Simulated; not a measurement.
# TiH$_{2}$: what the electrons do

Space group Fm-3m.

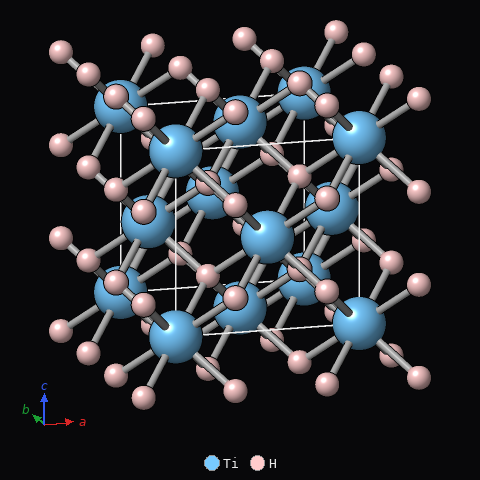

The conventional cell.

Input file:

```
crystal:
  lattice:
    - [0.0, 2.2158, 2.2158]
    - [2.2158, 0.0, 2.2158]
    - [2.2158, 2.2158, 0.0]
  atoms:
    - { symbol: Ti, position: [0.0, 0.0, 0.0] }
    - { symbol: H, position: [0.25, 0.25, 0.25] }
    - { symbol: H, position: [0.75, 0.75, 0.75] }
basis:
  ecutwfc: 420
  fft_grid_basis: typed
kpoints:
  mp_grid: { grid: [14, 14, 14] }
hamiltonian:
  xc: pbe
scf:
  occupations: { method: gaussian, width: 0.05 }
output:
  forces: true
  stress: true
  eigenvalues: true
  bader: true
  write_density: true
  volumetric_format: npy
  elf: true
```

Run with:

```sh
dft run input.yaml --threads 1 --pin off --max-ram 2560MiB --backend cpu --events-out ev --progress --plain --runs-dir out
```

The picture shows the conventional cell (a = 4.43 Å, b = 4.43 Å, c = 4.43 Å, α = 90.00°, β = 90.00°, γ = 90.00°).

Level of theory: DFT PBE, scalar-relativistic, plane waves, PAW.

Core electrons are frozen (PAW), so the maps are meaningful between the atoms, not at the nuclei.

## 1. Bonding charge

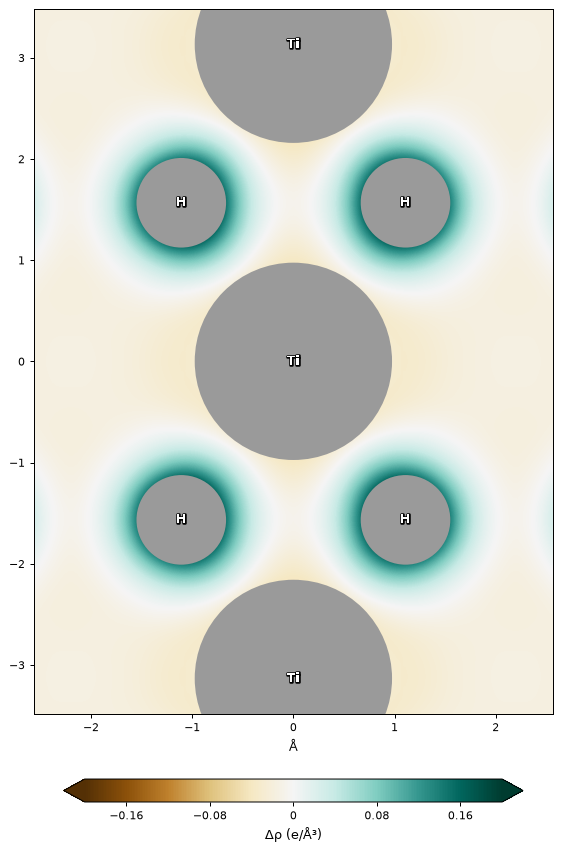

Deformation density (self-consistent density less superposed neutral spherical atoms): a map on the (011) plane of the conventional cell, with grey discs over the atomic cores. Cores are masked to 1.0 Å (Ti) and 0.4 Å (H).

Where does charge go when the atoms form this crystal?

Answer. H–Ti (1.92 Å): Δρ is −0.02 e/Å³ at the midpoint (inside or at the edge of a masked core, so read it with care). Ti–Ti (3.13 Å): Δρ is −0.008 e/Å³ at the midpoint. Over the whole cell, outside the masked cores, the largest gain lies at the edge of the masked core of H, and the largest loss lies at the edge of the masked core of Ti. In all about 0.13 e an atom is rearranged against the free atoms. Bader charges: Ti +1.40 and H −0.70 e.

## 2. Change of volume

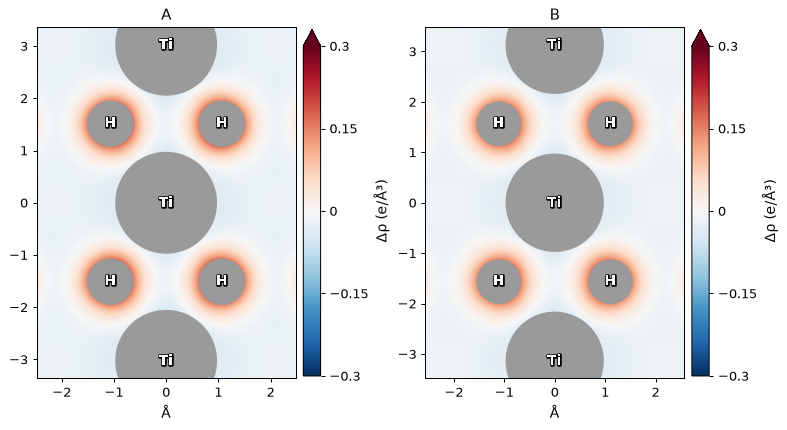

TiH$_{2}$: deformation density on the (110) plane of the conventional cell at two volumes, with the same fractional coordinates and one colour scale. Grey discs cover the cores. Panel A has 90 % of the volume of panel B.

How do bonds, bonding charge and pressure respond to this change of volume?

Answer. The pressure is −1 GPa in B and 17 GPa in A. Bader charges in B: Ti +1.40 and H −0.70 e; in A: Ti +1.37 and H −0.69 e. The rearranged charge is 0.13 e an atom in B and 0.13 e in A.

## 3. Moving an atom

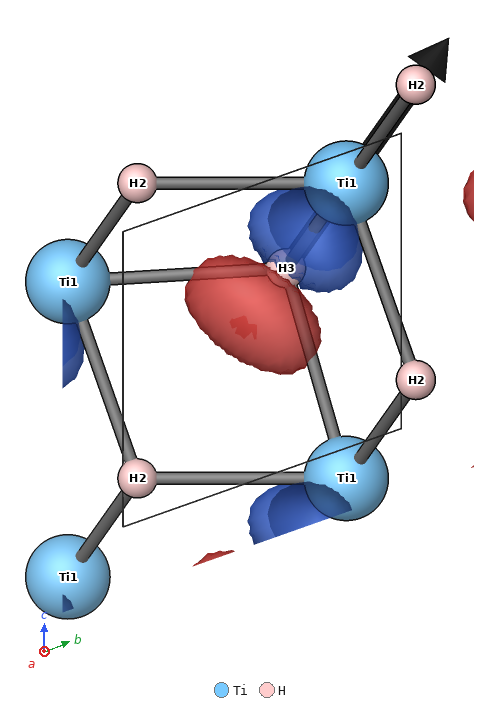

H3 was moved by 0.15 Å along [−1 1 1] in the axes of the cell drawn (arrow, not to scale). Change of the density less the rigid motion of the neutral atom's own density: blue surfaces at +0.02 and red ones at −0.02 e/Å³, in the cell of the calculation (origin moved) seen along the a axis.

How do the electrons respond beyond following the atom?

Answer. About 0.07 e is rearranged in the cell. Outside the cores the largest gain lies at the edge of the masked core of H, and the largest loss lies there too, on other sides.

How much does the computed force on the atom change?

Answer. The force on it changes by 0.75 eV/Å along the move, against it: a stiffness of about 5 eV/Å² for this sublattice shift.

## 4. Putting it together

Charge passes from Ti (Pauling electronegativity 1.54) to H (2.20), the direction that the scale predicts. The two pressures give a mean stiffness −ΔP/Δln V of about 169 GPa over this range, with the atoms held at their fractional positions.

Run times: 3 timed runs behind this (inputs of 3 atoms) needed 17 to 32 s of wall time each, on one thread of Arm Neoverse V1. The hosts were shared, and the program was a development build.
